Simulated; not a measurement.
CaC2, space group R-3m:H (No. 166), a = 3.550 Å, b = 3.550 Å, c = 10.779 Å, α = 90.00°, β = 90.00°, γ = 120.00°

```tsv
site	Wyckoff	x	y	z
Ca	3a	0.0000	0.0000	0.0000
C	6c	0.6667	0.3333	0.8907
```

Origin: the geometry relaxed (final pressure about 22 GPa) with DFT PBEsol, scalar-relativistic, plane waves, PAW.

Q: Describe the coordination of Ca.

A: CaC6: a slightly distorted octahedron (coordination number 6, S = 0.88; next best trigonal prism, S = 16.6). Bonds: 6 × Ca–C 2.36 Å. The next neighbour, not counted, lies at 3.17 Å.

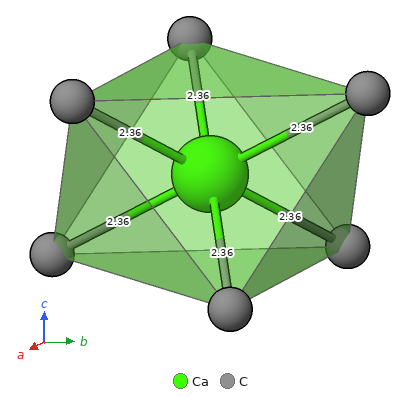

The polyhedron about Ca. The shape measure S (0 to 100) is the computed least-squares distance from an ideal polyhedron; S = 0 means ideal.

Time and hardware: the PBEsol cell relaxation behind this (3 atoms in its input) needed 31 s of wall time on one thread (processor not recorded). The program was a development build.
